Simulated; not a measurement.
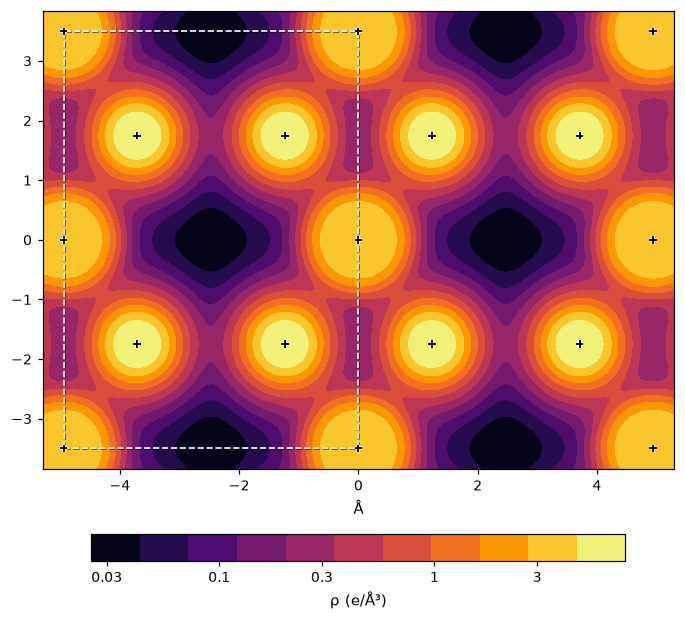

The valence charge density (pseudo) on a plane through atoms (crosses mark nuclei in the plane).

Level of theory: DFT r2SCAN, scalar-relativistic, plane waves, PAW.

Candidates:
A. NaI, a = 6.47 Å, b = 6.47 Å, c = 6.47 Å, α = 90.00°, β = 90.00°, γ = 90.00°. Space group Fm-3m.
B. ZrO2, a = 4.94 Å, b = 4.94 Å, c = 4.94 Å, α = 90.00°, β = 90.00°, γ = 90.00°. Space group Fm-3m; changed on purpose from its base cell (strain -0.025 along x and y, -0.025 along z, atoms carried along); computed pressure about 27 GPa in this cell.
C. YSb, a = 6.21 Å, b = 6.21 Å, c = 6.21 Å, α = 90.00°, β = 90.00°, γ = 90.00°. Space group Fm-3m.

Q: Which candidate gave the map?

A: Candidate B: ZrO2 on the (110) plane of the conventional cell, which holds Zr and O. Zr–O (2.14 Å): the density is about 0.6 e/Å³ at the midpoint.

Wall-clock times: r2SCAN single point (2 runs, 2 to 3 atoms), 7 to 44 s each; r2SCAN cell relaxation (2 atoms), 1.7 min. They ran on one thread of Intel Xeon at 2.5 GHz (Skylake/Cascade Lake). This isn't a like-for-like benchmark. The hosts were shared, and the program was a development build.
